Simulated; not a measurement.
```
Co O
1.0
     3.01094    0.00000    0.00000
    -1.50547    2.60755    0.00000
     0.00000    0.00000    7.31978
Co O
3 3
Cartesian
  0.0000 0.0000 0.0000
  1.5055 0.8692 2.4399
  0.0000 1.7384 4.8799
  0.0000 1.7384 1.2200
  0.0000 0.0000 3.6599
  1.5055 0.8692 6.0998
```

Space group R-3m; a cell that goes back to a database of computed crystals (as listed there, or changed since), not necessarily the ambient phase; spin-polarised.

Method: DFT r2SCAN, scalar-relativistic, plane waves, PAW.

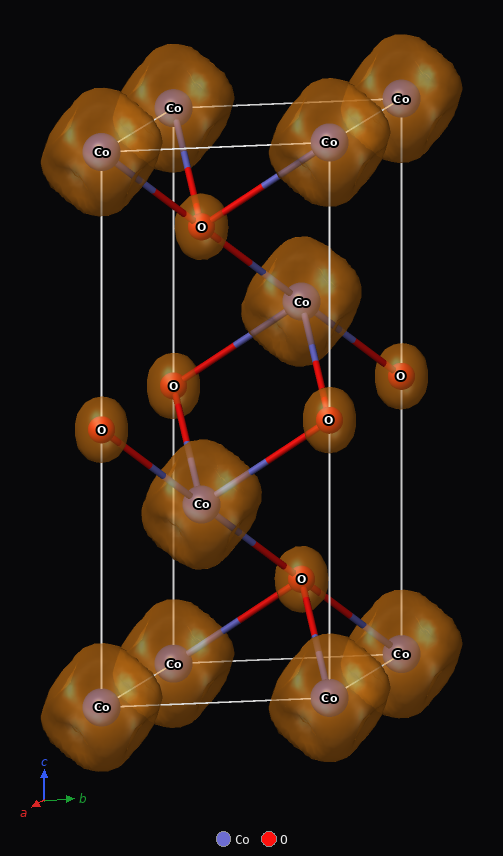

CoO. Isosurface of the spin density (up minus down) at +0.3 e/Å³ (orange), seen slightly off an axis. Sticks mark near contacts.

Describe the spin distribution.

Answer. The largest spin moments sit on Co: +2.6 μB (×3) in one cell of 6 atoms, with smaller moments on other sites: O (up to +0.28 μB): parallel moments (a ferromagnetic arrangement) in this solution. The cell of the calculation (2 atoms) carries 3.0 μB of net spin moment.

The r2SCAN single point behind this (2 atoms in its input) took 41 s (wall time) on one thread of virtual AMD Turin (Zen 5), with a peak memory of 0.97 GiB. The host was shared with other jobs. The program was a development build.
